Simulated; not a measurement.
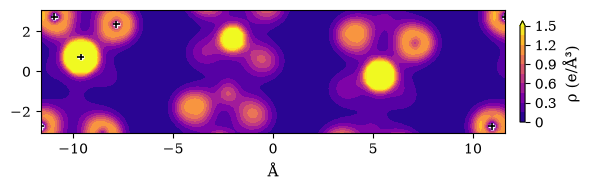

The valence electron density on a plane through atoms (crosses mark nuclei in the plane).

Level of theory: DFT PBE, scalar-relativistic, plane waves, PAW.

Candidates:
A. MoS2, a = 3.19 Å, b = 3.19 Å, c = 22.31 Å, α = 90.00°, β = 90.00°, γ = 120.00°. Space group R3m; a structure from a database of computed crystals, not necessarily the ambient phase; computed without spin polarisation.
B. CuMo13S26 (cell charge +1, with a compensating background) (cell with a defect), a = 9.96 Å, b = 9.96 Å, c = 9.96 Å, α = 70.38°, β = 70.38°, γ = 70.38°. The program warned that a starting moment wasn't kept; spin-polarised, but the moments vanished.

> Which system is this?

Candidate A: MoS2 on the (111) plane of the conventional cell, which holds Mo and S. Mo–S (2.41 Å): ρ at the midpoint is about 0.6 e/Å³.

Time and hardware: of two timed runs behind this, the shorter took 81 s of wall time and the longer 4.6 min, on 1 to 4 threads of Intel Xeon 6975P-C (Granite Rapids) or Intel Xeon Platinum 8488C (Sapphire Rapids). Shared hosts; development build.
